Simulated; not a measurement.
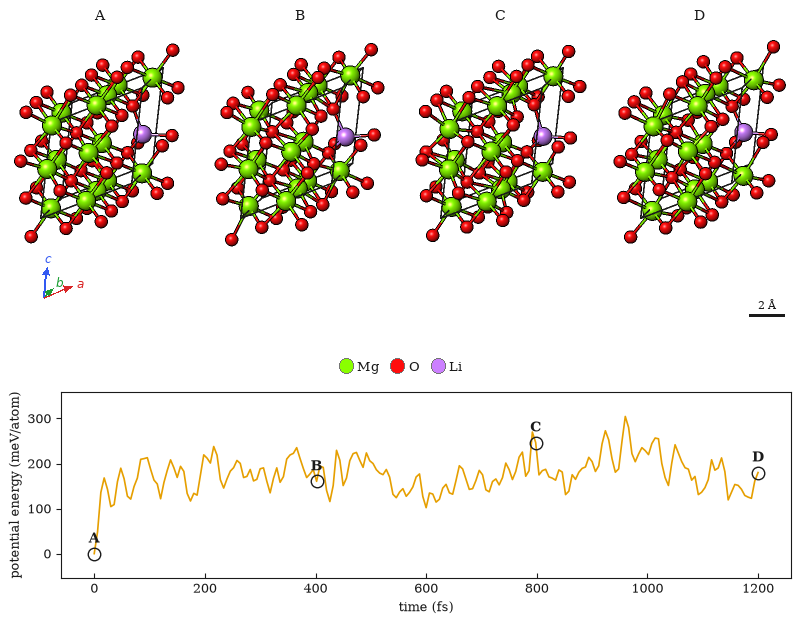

A Born-Oppenheimer molecular dynamics run of MgO with an interstitial Li (17 atoms in the cell, charge +1), 1.20 ps long. Frames (A at 0 fs, B at 402 fs, C at 798 fs, D at 1.20 ps) and the history of the run. Style: ball-and-stick. Shown: the reduced simulation cell, slightly off an axis. Bonds to atoms that aren't drawn are left out. Lengths and directions refer to the drawn axes.

These are results of an electronic-structure code, DFT PBEsol, scalar-relativistic, plane waves, PAW, not measurements. Settings: plane-wave cutoff 420 eV; k-point mesh 2 × 2 × 2; Fermi-Dirac smearing 0.02 eV; Langevin thermostat (NVT); set temperature 1500 K; time step 6 fs; friction 0.02 per fs.

Q: What do the frames and curves show?

A: In the second half of the run the atoms are, in the root-mean-square, this far from where they began (common drift taken out): Li 0.22 Å, Mg 0.19 Å, O 0.18 Å. That is small against the typical shortest distance between atoms in the first frame, about 2.0 Å: the atoms vibrate about their sites and the arrangement holds. The mean temperature in the second half is 1383 K (standard deviation 279 K). The potential energy in the second half lies on average 182 meV per atom above the first frame. The time step of 6 fs is long for the fastest vibrations here (lightest element lithium).

Limits of the set-up: the periodic images lie only 5.9 Å apart, so the values are limited by the cell's size; the cell is charged, on a uniform background, and energies carry no finite-size correction.

Timing: the PBEsol dynamics run behind this (17 atoms in its input) took 14 min (wall time) on one thread of Arm Neoverse V2, with a peak memory of 0.48 GiB. The command was `dft run input.yaml --threads 1 --pin off --max-ram 3072MiB --backend cpu --events-out ev --progress --plain --runs-dir out`. The host was shared, so the time is rough. The program was a development build.
